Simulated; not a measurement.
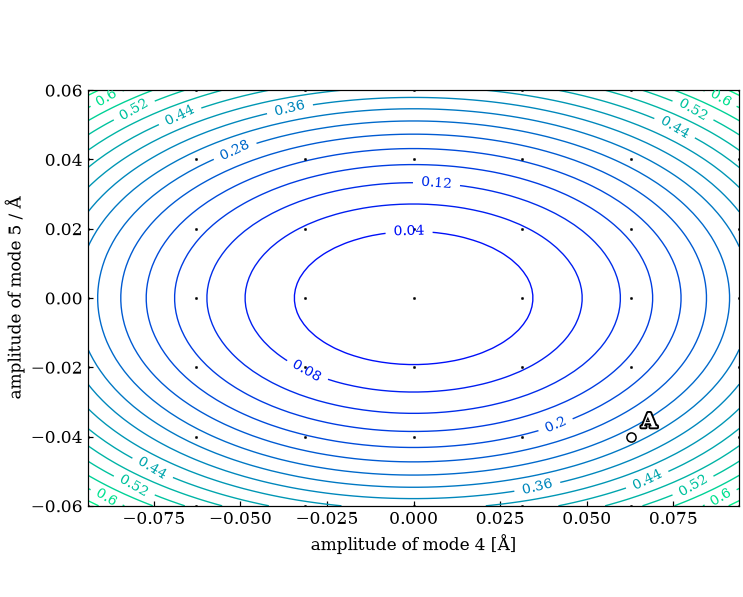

C (P6/mmm, No. 191; 2 atoms in the cell). The energy is mapped over two normal modes frozen in (zone-centre modes of the 2-atom cell of this scan). Coordinates scanned: (1) amplitude of mode 4 (872 cm⁻¹), largest displacement; (2) amplitude of mode 5 (1567 cm⁻¹), largest displacement. Nothing is relaxed (the cell and all other modes fixed). The grid has 7 × 7 points; 16 points were computed and 33 follow by symmetry. Points are written as (first, second). Energies: eV per cell, counted from the lowest grid point. All numbers below come from an electronic-structure code, DFT PBE+D3(BJ), scalar-relativistic, plane waves, PAW. Settings: cutoff 520 eV, k-mesh 21×21×12 in the order of the run's cell vectors, gaussian smearing 0.15 eV, no spin polarisation.

Drawn: contour lines labelled in eV, dots at the grid points, the point A. Between grid points the surface is interpolated.

### Is A at rest? If not, where is it pushed?

A, at (0.063 Å, −0.04 Å), is not a stationary point. The computed force is 4.1 eV for each Å towards smaller values of the first coordinate and 8.3 eV for each Å towards larger values of the second coordinate.

PAW datasets: the set soft_1.

The run behind this (2 atoms in its input) took 13 min on one thread of Arm Neoverse N1. Command: `dft run input.yaml --threads 1 --pin off --max-ram 2048MiB --backend cpu --events-out ev --progress --plain --runs-dir out`. The host was shared with other jobs. The program was a development build.
